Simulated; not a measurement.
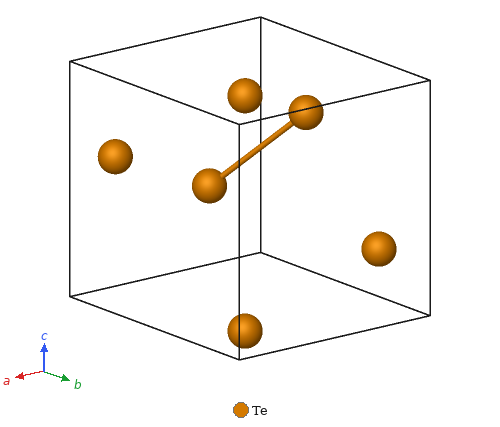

Te, space group P3_121 (No. 152), a = 4.524 Å, b = 4.524 Å, c = 5.950 Å, α = 90.00°, β = 90.00°, γ = 120.00°

```
site  Wyckoff       x       y       z
  Te       3a  0.2680  0.0000  0.3333
```

Source: coordinates from a relaxation with DFT PBE, scalar-relativistic, plane waves, PAW.

Compute the Voronoi cell of each site (no radii): faces and volume.

```
site  faces above 1 % of the sphere  volume (Å³)  solid angle by neighbour (%)
  Te                             10        35.15                        Te 100
```

Weighted by multiplicity the volumes add up to the cell volume, 105.5 Å³.

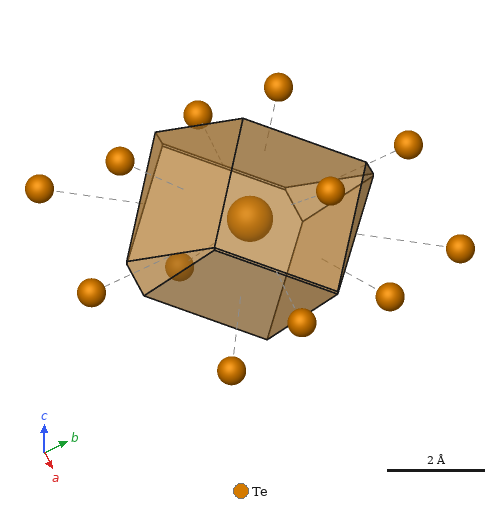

The computed Voronoi cell of Te, with the neighbours that bound it.

Time and hardware: the PBE cell relaxation behind this (3 atoms in its input) needed 2.8 min of wall time on 2 threads (processor not recorded). The program was a development build.
